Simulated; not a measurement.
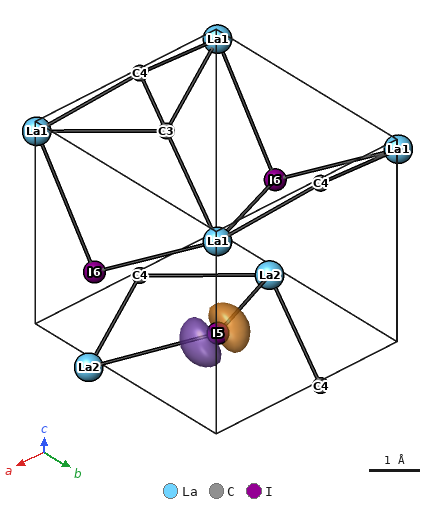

LaCI: one atom of the 6-atom cell (and its periodic copies) was moved a little. Density after less density before, orange at +1.5 and purple at −1.5 e/Å³, seen along [111]; cell a = 4.20 Å, b = 4.36 Å, c = 10.86 Å, α = 93.13°, β = 90.00°, γ = 118.81°. The lobes lie largely inside the PAW sphere, where the density is a smoothed one.

Space group C2/m. The cell comes from a database of computed structures, not from a measurement.

All numbers below come from DFT PBE, scalar-relativistic, plane waves, PAW.

Find the displaced atom and its direction.

I5 moved towards the orange lobe, up and to the right in the picture. In the run the shift was 0.15 Å roughly along [−1 0 0] in the axes of the cell drawn.

What restoring force does the calculation give for this move?

The force on it changes by 0.28 eV/Å along the move, against it: a stiffness of about 1.9 eV/Å² for this sublattice shift.

Run times: 2 min (moved atom) and 80 s (base cell), on 2 threads of Arm Neoverse N1 (shared host).
